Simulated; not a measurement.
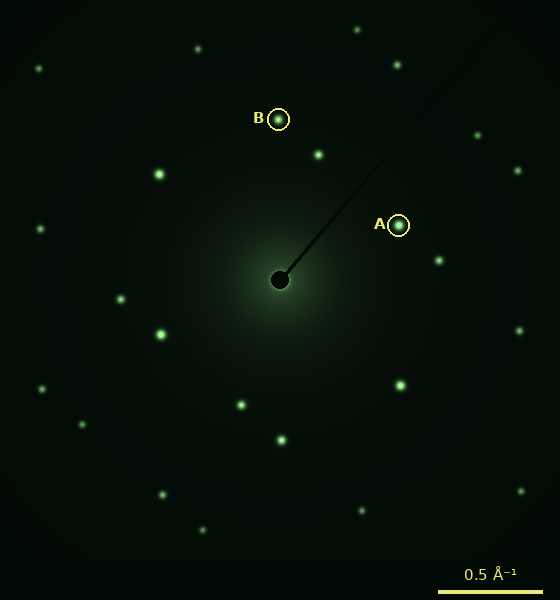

Kinematic zone-axis pattern, calculated for 300 keV electrons with B = 0.8 Å². Two individuals of a reflection twin are superposed (a geometric construction: whether this twin forms is not tested; the second individual is smaller and so fainter). Crystal: W, space group Im-3m (No. 229), a = 3.169 Å, zone axis [210]. Structure: the end point of a relaxation with DFT, PAW plane waves, r2scan.

In the first individual spot A is 0 0 -2 and spot B is -1 2 -1.

### On which plane is the crystal twinned?

(1-2-1). The spot positions of the combined pattern are mirror-symmetric about the row through 1 -2 -1 (d = 1.294 Å), which both individuals share, while a single individual has only symmetry 2mm without that mirror line. Friedel's law adds the mirror line at right angles, so a twin on (1-25) would give the same picture; the more widely spaced plane was used.

### Which other reflections coincide?

Within the frame only the reflections of the common row coincide.

Run time: the run behind this took 8.8 s on 2 threads of Intel Xeon Platinum 8375C (Ice Lake), with a peak memory of 0.45 GiB. Command: `dft run input.yaml --threads 2 --pin off --max-ram 3584MiB --backend cpu --events-out ev --progress --plain --runs-dir out`. The host was shared, so the time is rough. The program was a development build.
